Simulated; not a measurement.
**Geometry relaxation, with input and output: Cu (part 1 of 2)**

- system: Cu (P6₃/mmc, 4 atoms in the cell)
- method: DFT, PBEsol, plane waves, PAW, no spin polarisation

The structure derives from a Materials Project entry. Some settings of this run were made unusual or wrong on purpose. Figures and captions count atoms from 1; the log counts them from 0 in places.

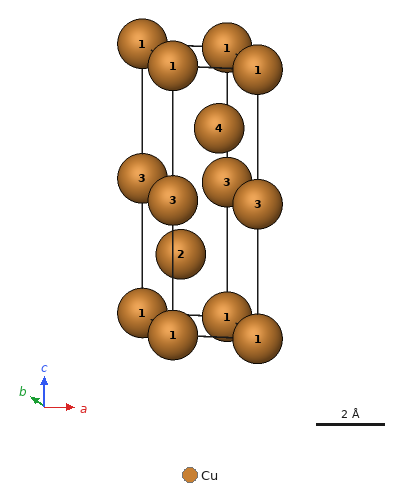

Figure 1. The input geometry (spheres-only view of the cell of the calculation, seen slightly off an axis; atoms are numbered from 1 in the order of the input). An atom can appear more than once, as a periodic image.

Input file:
```yaml
crystal:
  lattice:
    - [2.5307640267, 0.0, 0.0]
    - [-1.2653820134, 2.1917059381, 0.0]
    - [0.0, 0.0, 8.26181508]
  atoms:
    - { symbol: Cu, position: [0.0, 0.0, 0.0] }
    - { symbol: Cu, position: [0.33333333, 0.66666667, 0.25] }
    - { symbol: Cu, position: [0.0, 0.0, 0.5] }
    - { symbol: Cu, position: [0.66666667, 0.33333333, 0.75] }
basis:
  ecutwfc: 420
kpoints:
  mp_grid: { grid: [18, 18, 6] }
hamiltonian:
  xc: pbesol
scf:
  occupations: { method: gaussian, width: 0.1 }
  convergence: { dr2_threshold: 1.0e-16 }
  max_iter: 80
output:
  forces: true
  eigenvalues: true
  stress: true
relax:
  adjacent_minimum: "off"
  f_tol: 0.005
  max_steps: 80
  cell: { stress_tol: 0.05 }
```

Launch command:
```bash
dft run input.yaml --threads 2 --pin off --max-ram 5120MiB --backend cpu --events-out ev --progress --plain --runs-dir out
```

Log:
```
The last accepted step is kept in [file] (removed where the run ends without a failure and the disk answers)
Engine: dft, x86_64-unknown-linux-gnu
Pseudopotentials: kind: paw
Pseudopotential: Cu, paw, valence charge 19, recommended cutoff 420 eV (normal), Cu.paw
Functional definition: PBEsol
  exchange = pbesol_x
  correlation = pbesol_c
Crystal: 4 atoms, lattice volume = 45.826 Å³
Basis set: ecut = 420 eV, 909 PW (Γ), exchange–correlation on 36×36×120 points (8 copies of the dense FFT grid, shifted against one another)
Bands: 46, of which v1, the nominal top of the filled ones, is band 38 counted from 1 (37 counted from 0)
Symmetry: 24 space group operations
Space group: P63/mmc (ITA 194), of the structure as read, at distance tolerance 3.6e-5 Å
k-points: 148 of 1944
Non-local potential: Cu, projectors of the file, l = 0: 3, l = 1: 2, l = 2: 3, l = 3: 1
PAW form: soft (Blöchl's): semilocal exchange-correlation on the pseudo side does not see the compensation charge
PAW frozen core: Cu, regenerated for the run's functional, and the local potential with it (the file was generated under x = pbe(κ = 0.804, μ = 0.2195149727645171), c = pbe(β = 0.06672455060314922))
PAW one-centre angular grid: Cu, 590 points (default); XC on 64 Gauss nodes
Initial density: superposition of atomic densities (neutral atoms: chi_scale 0, normalization atom), corrected by the library's trained network
Initial wavefunctions: pseudopotential atomic-orbital guess
Functional: x = pbesol(κ = 0.804, μ = 0.12345679012345678), c = pbesol(β = 0.046)
SCF iter   1: F=—  HF=-26355.095675 eV  |F-HF|=—  |Δ(HF+E_count)|=         —  Δρ=2.12e-2  dr2=1.07e-1  ethr=1.77e-3  ⟨swp⟩=5.1  Hψ=21247  notcnv=0  defer=179
preconditioner: auto → Kerker (q_TF=auto, 2.968 Å⁻¹)  [metal: Δε(μ)=0.004 eV  Ē_g=10.964 eV  σ=0.100 eV  W_gap=0.02  n_scr=24 (ndim 8)  ℏωp=36.4 eV  f_vac=0.000  D(μ)=1.49/eV (n_scr^D=6)]
SCF iter   2: F=—  HF=-26355.072602 eV  |F-HF|=—  |Δ(HF+E_count)|=   2.31e-2  Δρ=2.33e-3  dr2=1.68e-3  ethr=1.41e-4  ⟨swp⟩=2.0  Hψ=11590  notcnv=0  defer=384
SCF iter   3: F=—  HF=-26355.071612 eV  |F-HF|=—  |Δ(HF+E_count)|=   9.90e-4  Δρ=2.39e-3  dr2=1.75e-3  ethr=2.21e-6  ⟨swp⟩=2.5  Hψ=11552  notcnv=0  defer=384
SCF iter   4: F=—  HF=-26355.070985 eV  |F-HF|=—  |Δ(HF+E_count)|=   6.27e-4  Δρ=2.63e-4  dr2=1.89e-5  ethr=2.21e-6  ⟨swp⟩=2.3  Hψ=8952  notcnv=0  defer=384
SCF iter   5: F=—  HF=-26355.071055 eV  |F-HF|=—  |Δ(HF+E_count)|=   7.00e-5  Δρ=7.71e-5  dr2=3.67e-6  ethr=2.49e-8  ⟨swp⟩=2.0  Hψ=12061  notcnv=0  defer=384
SCF iter   6: F=—  HF=-26355.071052 eV  |F-HF|=—  |Δ(HF+E_count)|=   2.59e-6  Δρ=1.82e-5  dr2=4.65e-7  ethr=4.83e-9  ⟨swp⟩=2.3  Hψ=8986  notcnv=0  defer=384
SCF iter   7: F=—  HF=-26355.071052 eV  |F-HF|=—  |Δ(HF+E_count)|=   1.23e-7  Δρ=1.20e-5  dr2=3.36e-8  ethr=6.12e-10  ⟨swp⟩=2.0  Hψ=9083  notcnv=0  defer=384
SCF iter   8: F=—  HF=-26355.071052 eV  |F-HF|=—  |Δ(HF+E_count)|=   1.14e-8  Δρ=4.56e-6  dr2=8.51e-9  ethr=4.42e-11  ⟨swp⟩=2.4  Hψ=11090  notcnv=0  defer=384
SCF iter   9: F=—  HF=-26355.071052 eV  |F-HF|=—  |Δ(HF+E_count)|=  6.98e-10  Δρ=1.38e-6  dr2=8.61e-10  ethr=1.12e-11  ⟨swp⟩=1.1  Hψ=6452  notcnv=0  defer=384
SCF iter  10: F=—  HF=-26355.071052 eV  |F-HF|=—  |Δ(HF+E_count)|=  8.73e-11  Δρ=1.46e-7  dr2=8.44e-12  ethr=1.13e-12  ⟨swp⟩=1.8  Hψ=7171  notcnv=0  defer=384
SCF iter  11: F=—  HF=-26355.071052 eV  |F-HF|=—  |Δ(HF+E_count)|=  7.28e-12  Δρ=3.23e-8  dr2=3.43e-13  ethr=1.11e-14 (applied; sched 1.00e-12)  ⟨swp⟩=2.1  Hψ=9679  notcnv=0  defer=388
SCF iter  12: F=—  HF=-26355.071052 eV  |F-HF|=—  |Δ(HF+E_count)|=    0.00e0  Δρ=9.02e-9  dr2=3.08e-14  ethr=4.52e-16 (applied; sched 1.00e-12)  ⟨swp⟩=2.0  Hψ=11085  notcnv=0  defer=388
SCF iter  13: F=—  HF=-26355.071052 eV  |F-HF|=—  |Δ(HF+E_count)|=  7.28e-12  Δρ=3.92e-9  dr2=5.38e-15  ethr=4.05e-17 (applied; sched 1.00e-12)  ⟨swp⟩=2.0  Hψ=11661  notcnv=0  defer=388
SCF iter  14: F=—  HF=-26355.071052 eV  |F-HF|=—  |Δ(HF+E_count)|=    0.00e0  Δρ=2.87e-9  dr2=1.77e-15  ethr=7.08e-18 (applied; sched 1.00e-12)  ⟨swp⟩=2.0  Hψ=9563  notcnv=0  defer=388
SCF iter  15: F=—  HF=-26355.071052 eV  |F-HF|=—  |Δ(HF+E_count)|=  7.28e-12  Δρ=9.45e-10  dr2=3.67e-16  ethr=2.33e-18 (applied; sched 1.00e-12)  ⟨swp⟩=2.0  Hψ=11256  notcnv=0  defer=388
SCF iter  16: F=-26355.071052 eV  HF=-26355.071052 eV  |F-HF|=1.09e-11  |Δ(HF+E_count)|=  7.28e-12  Δρ=2.48e-10  dr2=3.21e-17  ethr=1.00e-12  ⟨swp⟩=5.9  Hψ=18202  notcnv=0
SCF 1 converged in 16 iterations: F = -26355.071052 eV  dr2 = 3.21e-17
  greatest PAW one-centre occupation: 1.000 electrons in one spin orbital (limit 2), on the Cu atom at site 2 (counted from 0), in its partial waves of l = 0
relax step   1: F+E_penalty+E_count = -26355.07105213 eV  Δ(F+E_penalty+E_count) = +0.000e0 eV  max|allowed force component| = 9.252e-18 eV/Å  Δτ_max = 0.0000 Å  P = -1.934 GPa  Ω = 45.826 Å³  (16 SCF iters, accepted)
Crystal: 4 atoms, lattice volume = 45.550 Å³
Initial density: handed on by an earlier stage of this run
Initial wavefunctions: those handed on with the density
iter 1 solved again at ethr=2.39e-6 eV; its pass at ethr=3.10e-3 eV (dr2=1.82e-3 eV) is discarded
SCF iter   1: F=—  HF=-26355.074142 eV  |F-HF|=—  |Δ(HF+E_count)|=         —  Δρ=2.43e-3  dr2=1.71e-3  ethr=2.39e-6  ⟨swp⟩=2.3  Hψ=25996  notcnv=0
preconditioner: auto → Kerker (q_TF=auto, 2.971 Å⁻¹)  [metal: Δε(μ)=0.022 eV  Ē_g=11.099 eV  σ=0.100 eV  W_gap=0.12  n_scr=12 (ndim 8)  ℏωp=36.5 eV  f_vac=0.000  D(μ)=1.46/eV (n_scr^D=6)]
SCF iter   2: F=—  HF=-26355.073830 eV  |F-HF|=—  |Δ(HF+E_count)|=   3.12e-4  Δρ=5.62e-4  dr2=1.25e-4  ethr=2.25e-6  ⟨swp⟩=2.5  Hψ=9736  notcnv=0
SCF iter   3: F=—  HF=-26355.073774 eV  |F-HF|=—  |Δ(HF+E_count)|=   5.60e-5  Δρ=3.54e-4  dr2=4.92e-5  ethr=1.64e-7  ⟨swp⟩=2.3  Hψ=9951  notcnv=0
SCF iter   4: F=—  HF=-26355.073771 eV  |F-HF|=—  |Δ(HF+E_count)|=   3.08e-6  Δρ=8.62e-5  dr2=1.21e-6  ethr=6.47e-8  ⟨swp⟩=2.0  Hψ=8971  notcnv=0
SCF iter   5: F=—  HF=-26355.073773 eV  |F-HF|=—  |Δ(HF+E_count)|=   1.56e-6  Δρ=1.60e-5  dr2=1.02e-7  ethr=1.60e-9  ⟨swp⟩=2.0  Hψ=12446  notcnv=0
SCF iter   6: F=—  HF=-26355.073773 eV  |F-HF|=—  |Δ(HF+E_count)|=   1.78e-9  Δρ=6.17e-6  dr2=1.09e-8  ethr=1.34e-10  ⟨swp⟩=2.4  Hψ=9571  notcnv=0
SCF iter   7: F=—  HF=-26355.073773 eV  |F-HF|=—  |Δ(HF+E_count)|=   1.79e-9  Δρ=3.67e-6  dr2=3.82e-9  ethr=1.44e-11  ⟨swp⟩=2.1  Hψ=10886  notcnv=0
SCF iter   8: F=—  HF=-26355.073773 eV  |F-HF|=—  |Δ(HF+E_count)|=  8.69e-10  Δρ=7.56e-7  dr2=1.82e-10  ethr=5.03e-12  ⟨swp⟩=2.4  Hψ=10097  notcnv=0
SCF iter   9: F=—  HF=-26355.073773 eV  |F-HF|=—  |Δ(HF+E_count)|=  2.55e-11  Δρ=8.62e-8  dr2=2.53e-12  ethr=2.39e-13 (applied; sched 1.00e-12)  ⟨swp⟩=2.2  Hψ=9964  notcnv=0
SCF iter  10: F=—  HF=-26355.073773 eV  |F-HF|=—  |Δ(HF+E_count)|=  3.64e-12  Δρ=1.13e-8  dr2=4.06e-14  ethr=3.33e-15 (applied; sched 1.00e-12)  ⟨swp⟩=2.0  Hψ=10197  notcnv=0
SCF iter  11: F=—  HF=-26355.073773 eV  |F-HF|=—  |Δ(HF+E_count)|=    0.00e0  Δρ=3.33e-9  dr2=3.69e-15  ethr=5.34e-17 (applied; sched 1.00e-12)  ⟨swp⟩=2.0  Hψ=9934  notcnv=0
SCF iter  12: F=—  HF=-26355.073773 eV  |F-HF|=—  |Δ(HF+E_count)|=    0.00e0  Δρ=6.71e-10  dr2=2.28e-16  ethr=4.85e-18 (applied; sched 1.00e-12)  ⟨swp⟩=2.3  Hψ=9966  notcnv=0
SCF iter  13: F=-26355.073773 eV  HF=-26355.073773 eV  |F-HF|=0.00e0  |Δ(HF+E_count)|=    0.00e0  Δρ=1.12e-10  dr2=7.55e-18  ethr=1.00e-12  ⟨swp⟩=2.0  Hψ=12992  notcnv=0
SCF 2 converged in 13 iterations: F = -26355.073773 eV  dr2 = 7.55e-18
relax step   2: F+E_penalty+E_count = -26355.07377281 eV  Δ(F+E_penalty+E_count) = -2.721e-3 eV  max|allowed force component| = 3.469e-18 eV/Å  Δτ_max = 0.0000 Å  P = -0.974 GPa  Ω = 45.550 Å³  energy of the carried Pulay correction = +2.030e-4 eV  (13 SCF iters, accepted)
Crystal: 4 atoms, lattice volume = 45.273 Å³
iter 1 solved again at ethr=2.42e-6 eV; its pass at ethr=3.10e-3 eV (dr2=1.84e-3 eV) is discarded
SCF iter   1: F=—  HF=-26355.075184 eV  |F-HF|=—  |Δ(HF+E_count)|=         —  Δρ=2.45e-3  dr2=1.73e-3  ethr=2.42e-6  ⟨swp⟩=2.2  Hψ=26090  notcnv=0
preconditioner: auto → Kerker (q_TF=auto, 2.974 Å⁻¹)  [metal: Δε(μ)=0.017 eV  Ē_g=11.153 eV  σ=0.100 eV  W_gap=0.09  n_scr=12 (ndim 8)  ℏωp=36.6 eV  f_vac=0.000  D(μ)=1.46/eV (n_scr^D=6)]
SCF iter   2: F=—  HF=-26355.074864 eV  |F-HF|=—  |Δ(HF+E_count)|=   3.20e-4  Δρ=5.68e-4  dr2=1.26e-4  ethr=2.28e-6  ⟨swp⟩=2.5  Hψ=9707  notcnv=0
SCF iter   3: F=—  HF=-26355.074808 eV  |F-HF|=—  |Δ(HF+E_count)|=   5.60e-5  Δρ=3.58e-4  dr2=4.99e-5  ethr=1.66e-7  ⟨swp⟩=2.3  Hψ=9963  notcnv=0
SCF iter   4: F=—  HF=-26355.074810 eV  |F-HF|=—  |Δ(HF+E_count)|=   2.78e-6  Δρ=8.74e-5  dr2=1.24e-6  ethr=6.56e-8  ⟨swp⟩=2.0  Hψ=8990  notcnv=0
SCF iter   5: F=—  HF=-26355.074812 eV  |F-HF|=—  |Δ(HF+E_count)|=   1.21e-6  Δρ=1.61e-5  dr2=1.02e-7  ethr=1.63e-9  ⟨swp⟩=2.0  Hψ=12448  notcnv=0
SCF iter   6: F=—  HF=-26355.074812 eV  |F-HF|=—  |Δ(HF+E_count)|=   1.85e-9  Δρ=6.33e-6  dr2=1.14e-8  ethr=1.34e-10  ⟨swp⟩=2.4  Hψ=9633  notcnv=0
SCF iter   7: F=—  HF=-26355.074812 eV  |F-HF|=—  |Δ(HF+E_count)|=   1.94e-9  Δρ=3.69e-6  dr2=3.86e-9  ethr=1.50e-11  ⟨swp⟩=2.0  Hψ=10665  notcnv=0
SCF iter   8: F=—  HF=-26355.074812 eV  |F-HF|=—  |Δ(HF+E_count)|=  8.66e-10  Δρ=7.78e-7  dr2=1.93e-10  ethr=5.08e-12  ⟨swp⟩=2.5  Hψ=10233  notcnv=0
SCF iter   9: F=—  HF=-26355.074812 eV  |F-HF|=—  |Δ(HF+E_count)|=  3.27e-11  Δρ=9.46e-8  dr2=3.04e-12  ethr=2.54e-13 (applied; sched 1.00e-12)  ⟨swp⟩=2.2  Hψ=9908  notcnv=0
SCF iter  10: F=—  HF=-26355.074812 eV  |F-HF|=—  |Δ(HF+E_count)|=  3.64e-12  Δρ=1.35e-8  dr2=5.78e-14  ethr=4.00e-15 (applied; sched 1.00e-12)  ⟨swp⟩=2.0  Hψ=10134  notcnv=0
SCF iter  11: F=—  HF=-26355.074812 eV  |F-HF|=—  |Δ(HF+E_count)|=  3.64e-12  Δρ=4.72e-9  dr2=7.41e-15  ethr=7.61e-17 (applied; sched 1.00e-12)  ⟨swp⟩=1.2  Hψ=7136  notcnv=0
SCF iter  12: F=—  HF=-26355.074812 eV  |F-HF|=—  |Δ(HF+E_count)|=    0.00e0  Δρ=9.20e-10  dr2=4.79e-16  ethr=9.75e-18 (applied; sched 1.00e-12)  ⟨swp⟩=2.2  Hψ=10099  notcnv=0
SCF iter  13: F=-26355.074812 eV  HF=-26355.074812 eV  |F-HF|=0.00e0  |Δ(HF+E_count)|=  3.64e-12  Δρ=1.43e-10  dr2=1.64e-17  ethr=1.00e-12  ⟨swp⟩=2.0  Hψ=13048  notcnv=0
SCF 3 converged in 13 iterations: F = -26355.074812 eV  dr2 = 1.64e-17
relax step   3: F+E_penalty+E_count = -26355.07481160 eV  Δ(F+E_penalty+E_count) = -1.039e-3 eV  max|allowed force component| = 1.850e-17 eV/Å  Δτ_max = 0.0000 Å  P = +0.026 GPa  Ω = 45.273 Å³  energy of the carried Pulay correction = +4.080e-4 eV  (13 SCF iters, accepted)
Initial wavefunctions: pseudopotential atomic-orbital guess (no wavefunctions were taken with the density)
iter 1 solved again at ethr=1.14e-9 eV; its pass at ethr=3.10e-3 eV (dr2=8.65e-7 eV) is discarded
SCF iter   1: F=—  HF=-26355.074371 eV  |F-HF|=—  |Δ(HF+E_count)|=         —  Δρ=3.22e-5  dr2=5.76e-8  ethr=1.14e-9  ⟨swp⟩=4.2  Hψ=44832  notcnv=0
preconditioner: auto → Kerker (q_TF=auto, 2.974 Å⁻¹)  [metal: Δε(μ)=0.023 eV  Ē_g=11.165 eV  σ=0.100 eV  W_gap=0.13  n_scr=12 (ndim 8)  ℏωp=36.6 eV  f_vac=0.000  D(μ)=1.46/eV (n_scr^D=6)]
SCF iter   2: F=—  HF=-26355.074375 eV  |F-HF|=—  |Δ(HF+E_count)|=   4.63e-6  Δρ=2.43e-5  dr2=1.35e-7  ethr=7.58e-11  ⟨swp⟩=2.0  Hψ=12450  notcnv=0
SCF iter   3: F=—  HF=-26355.074375 eV  |F-HF|=—  |Δ(HF+E_count)|=   4.93e-9  Δρ=9.65e-6  dr2=2.14e-8  ethr=7.58e-11  ⟨swp⟩=1.0  Hψ=6815  notcnv=0
SCF iter   4: F=—  HF=-26355.074375 eV  |F-HF|=—  |Δ(HF+E_count)|=   7.81e-9  Δρ=6.59e-7  dr2=1.07e-10  ethr=2.82e-11  ⟨swp⟩=2.0  Hψ=9996  notcnv=0
SCF iter   5: F=—  HF=-26355.074375 eV  |F-HF|=—  |Δ(HF+E_count)|=  7.89e-10  Δρ=2.76e-7  dr2=1.34e-11  ethr=1.40e-13 (applied; sched 1.00e-12)  ⟨swp⟩=2.0  Hψ=12452  notcnv=0
SCF iter   6: F=—  HF=-26355.074375 eV  |F-HF|=—  |Δ(HF+E_count)|=  1.46e-11  Δρ=1.40e-7  dr2=5.37e-12  ethr=1.76e-14 (applied; sched 1.00e-12)  ⟨swp⟩=2.0  Hψ=10930  notcnv=0
SCF iter   7: F=—  HF=-26355.074375 eV  |F-HF|=—  |Δ(HF+E_count)|=  7.28e-12  Δρ=1.75e-8  dr2=5.82e-14  ethr=7.06e-15 (applied; sched 1.00e-12)  ⟨swp⟩=2.0  Hψ=9618  notcnv=0
SCF iter   8: F=—  HF=-26355.074375 eV  |F-HF|=—  |Δ(HF+E_count)|=    0.00e0  Δρ=3.11e-9  dr2=4.01e-15  ethr=7.66e-17 (applied; sched 1.00e-12)  ⟨swp⟩=1.8  Hψ=7469  notcnv=0
SCF iter   9: F=—  HF=-26355.074375 eV  |F-HF|=—  |Δ(HF+E_count)|=    0.00e0  Δρ=8.25e-10  dr2=1.60e-16  ethr=5.28e-18 (applied; sched 1.00e-12)  ⟨swp⟩=1.1  Hψ=6849  notcnv=0
SCF iter  10: F=-26355.074375 eV  HF=-26355.074375 eV  |F-HF|=3.64e-12  |Δ(HF+E_count)|=  3.64e-12  Δρ=1.03e-10  dr2=3.29e-18  ethr=1.00e-12  ⟨swp⟩=2.0  Hψ=12633  notcnv=0
SCF 4 converged in 10 iterations: F = -26355.074375 eV  dr2 = 3.29e-18
relax step   4: F+E_penalty+E_count = -26355.07437519 eV  Δ(F+E_penalty+E_count) = +4.364e-4 eV  max|allowed force component| = 3.180e-17 eV/Å  Δτ_max = 0.0000 Å  P = +0.038 GPa  Ω = 45.273 Å³  stress off target by 5.60e-2 GPa  SCF on the basis re-selected at this cell (its energy is not comparable with the rows above)  (10 SCF iters)
basis re-selected at this cell: Δ(F+E_penalty+E_count) = +4.364e-4 eV, ΔP = +0.012 GPa vs the last step (what re-selecting the basis moved, of the pressure what is left beyond the Pulay correction that the steps carried, after the strain that the cell walked since its last selection, with what the two solves' SCF thresholds leave and, on support functions, any second-order correction that the steps lacked; it is no measure of the basis error at this ecutwfc). This SCF's stress stands 5.60e-2 GPa from its target on what of the cell is left free (relax.cell.stress_tol is 5.00e-2 GPa) and its largest allowed force component is 3.18e-17 eV/Å (relax.f_tol is 5.00e-3 eV/Å): not within both, so this SCF does not close the relaxation
Crystal: 4 atoms, lattice volume = 45.283 Å³
iter 1 solved again at ethr=3.27e-9 eV; its pass at ethr=3.10e-3 eV (dr2=2.48e-6 eV) is discarded
```
